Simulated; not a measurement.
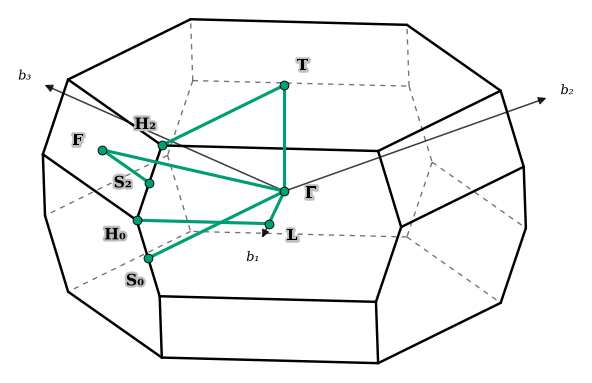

Crystal: AgBiSe2, the end point of a relaxation with DFT LDA, scalar-relativistic, plane waves, PAW. The first Brillouin zone and its special points. Symmetry computed with spglib at a tolerance of 0.002 Å; standard conventional cell.

Space group No. 166, R-3m, hexagonal axes; a = 4.093 Å, b = 4.093 Å, c = 19.052 Å, α = 90.00°, β = 90.00°, γ = 120.00°.

Labels and path follow the convention of Hinuma et al. (2017), as computed by seekpath; the arrows show the directions of the reciprocal primitive vectors b₁, b₂, b₃, in which coordinates are given; lengths include the factor 2π.

List the special points with their coordinates and distances from Γ.

Answer.
| point | k₁ | k₂ | k₃ | length of k (1/Å) |
| --- | --- | --- | --- | --- |
| Γ | 0 | 0 | 0 | 0.000 |
| T | 1/2 | 1/2 | 1/2 | 0.495 |
| L | 1/2 | 0 | 0 | 0.902 |
| F | 1/2 | 0 | 1/2 | 0.946 |
| S₀ | 0.345 | −0.345 | 0 | 1.059 |
| S₂ | 0.655 | 0 | 0.345 | 1.059 |
| H₀ | 1/2 | −0.190 | 0.190 | 1.073 |
| H₂ | 0.810 | 0.190 | 1/2 | 1.073 |

What is the zone's volume?

Answer. (2π)³ over the primitive cell's volume of 92.13 Å³: 2.69 Å⁻³.

The LDA cell relaxation behind this (4 atoms in its input) needed 3 min on one thread (processor not recorded). The program was a development build.
